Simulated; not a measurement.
Ti$_{9}$CrSi$_{20}$ (cell with a defect)

```xyz
30
Lattice="-1.7738 -6.7803 3.5792 -1.7738 6.7803 3.5792 -7.0952 0.0000 -3.5792" Properties=species:S:1:pos:R:3 pbc="T T T"
Cr   -5.3214   -5.2765    2.6844
Ti   -3.5588    1.3846    2.7087
Ti   -1.7528   -5.3957    2.6945
Ti   -7.1162    1.3847   -0.9049
Ti   -7.0840    1.3846    2.6601
Ti   -5.3153    5.3639    0.8940
Ti   -3.5537   -1.4164    0.8956
Ti   -3.5594   -1.4127    4.4730
Ti   -8.8690    5.3889    0.8948
Ti   -7.0834   -1.4127    0.8959
Si   -5.3214   -0.7655    2.6844
Si   -3.5649    5.9763    2.6870
Si   -1.7808   -0.7938    2.6782
Si   -8.8621   -0.7938    2.6906
Si   -5.3042   -0.8041   -0.8974
Si   -5.2811    0.8335    0.8567
Si   -5.3618    0.8335    4.5121
Si   -1.8188    0.8282    0.8685
Si   -8.8690    0.7975    0.8948
Si   -7.0502   -5.9521    0.9211
Si   -5.3214    3.3784    2.6844
Si   -3.5517   -3.4039    2.6878
Si   -1.7789    3.3867    2.6826
Si   -7.0901   -3.3936   -0.8930
Si   -7.0912   -3.4039    2.6811
Si   -5.3199   -3.4214    0.9013
Si   -3.5491    3.3589    0.8883
Si   -3.5453    3.3744    4.4761
Si   -8.8690   -3.4024    0.8948
Si   -7.0976    3.3744    0.8927
```

Spin-polarised.

All numbers below come from an electronic-structure code, DFT PBE, scalar-relativistic, plane waves, PAW.

Predict the valence pseudo-density, electron localisation function and spin density between the atoms.

Si–Si (2.43 Å): the density is about 0.43 e/Å³ at the midpoint; the ELF peaks at about 0.70 between the atoms.
The spin density sits on Cr: +1.4 μB in one cell of 30 atoms: a single local moment. The cell of the calculation (30 atoms) carries 1.5 μB of net spin moment.

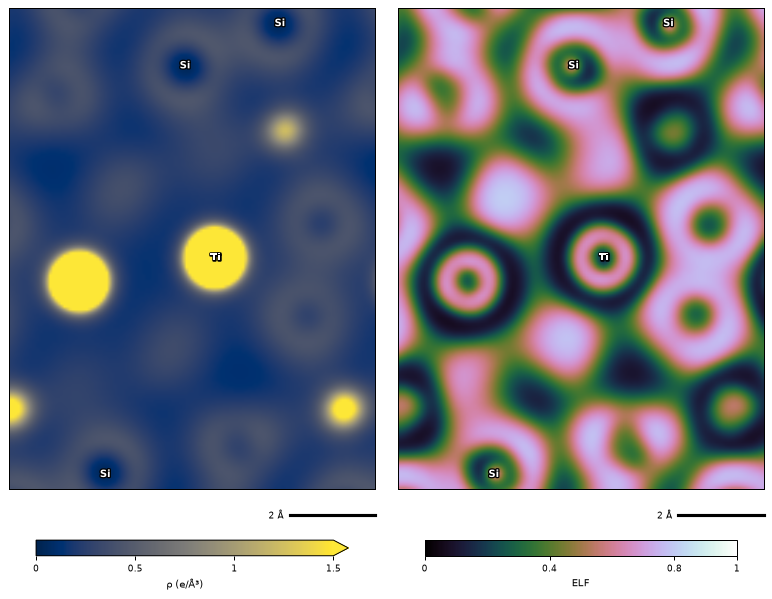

Computed valence pseudo-density and electron localisation function on the (011) plane of the calculation cell, in this order. Atoms just off the plane (Ti, 0.3 Å away and Si, 0.5 Å away) can leave unmarked features too.

The density is the valence pseudo-density of a PAW calculation; it isn't the true density close to the nuclei.

Time and hardware: the PBE relaxation behind this (30 atoms in its input) took 4.2 min of wall time on 4 threads of Intel Xeon 6975P-C (Granite Rapids), with a peak memory of 2.4 GiB. Launch command: `dft run input.yaml --threads 4 --pin off --max-ram 10240MiB --backend cpu --events-out ev --progress --plain --runs-dir out`. The host was shared with other jobs. The program was a development build.
